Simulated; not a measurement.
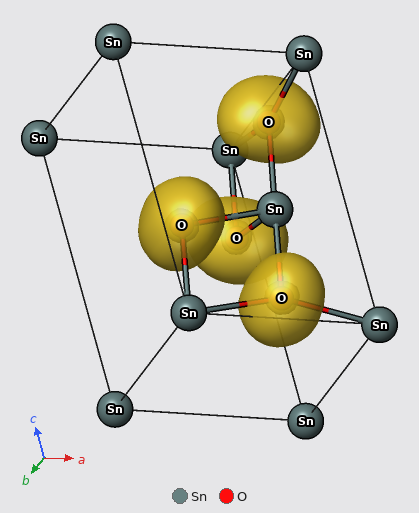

The picture shows: SnO₂. Isosurface of the ELF at 0.65 (yellow), seen at an oblique angle. Only the valence region is drawn (cores and ρ < 0.01 e/Å³ removed). Sticks mark near contacts.

Space group P1; a cell that goes back to a database of computed crystals (as listed there, or changed since), not necessarily the ambient phase; not relaxed (largest force 1.0 eV/Å); computed pressure about 2 GPa in this cell.

Theory: DFT LDA, scalar-relativistic, plane waves, PAW.

Core electrons are frozen (PAW), and the valence fields are smoothed inside the atomic spheres.

The calculation's input:

```
crystal:
  lattice:
    - [-1.8879476929, 1.7933568809, 4.8378771279]
    - [2.1301784542, -2.2108764829, 5.0953025905]
    - [1.8972124113, 2.2201412014, -5.0007874992]
  atoms:
    - { symbol: Sn, position: [0.7539018047, 0.2464586496, 0.4992710419] }
    - { symbol: Sn, position: [-0.0017576352, -0.0020495628, -0.0024083762] }
    - { symbol: O, position: [0.7973177929, 0.7972748498, 0.0004709376] }
    - { symbol: O, position: [0.9518441784, 0.4524307271, 0.4976890145] }
    - { symbol: O, position: [0.199838217, 0.2034835429, -0.0002198245] }
    - { symbol: O, position: [0.5488556422, 0.0524017933, 0.5051972067] }
basis:
  ecutwfc: 420
kpoints:
  mp_grid: { grid: [8, 8, 8] }
hamiltonian:
  xc: lda
scf:
  occupations: { method: gaussian, width: 0.05 }
output:
  forces: true
  stress: true
  eigenvalues: true
  write_density: true
  write_potential: true
  elf: true
  volumetric_format: npy
```

Command:

```sh
dft run input.yaml --threads 2 --pin off --max-ram 5120MiB --backend cpu --events-out ev --progress --plain --runs-dir out
```

Below, planes, directions and counts refer to the conventional cell (a = 4.02 Å, b = 4.03 Å, c = 5.49 Å, α = 108.79°, β = 106.84°, γ = 90.21°).

Question: Describe the localisation domains.

Answer: The surface consists of four regions wrapped around O (the valence shell of each), counted in one cell of 6 atoms. Any copies at cell faces, edges or corners count once.

Values along some short contacts:
Sn–O (2.01 Å): the ELF peaks at about 0.80 in the valence shell of O, 0.6 Å from its nucleus, and is about 0.25 at the midpoint: no shared electron pair shows on this line. Sn–O (2.08 Å): the ELF peaks at about 0.80 in the valence shell of O, 0.6 Å from its nucleus, and is about 0.25 at the midpoint (no localised pair shows between them).

Question: Metal or insulator at this level of theory?

Answer: It is gapped, with a Kohn–Sham gap of 1.7 eV on the k-point mesh, an upper bound to the gap of this method.

Time and hardware: the LDA single point behind this (6 atoms in its input) took 33 s of wall time on 2 threads of virtual AMD Turin (Zen 5), with a peak memory of 0.74 GiB. The host was shared, and the program was a development build.
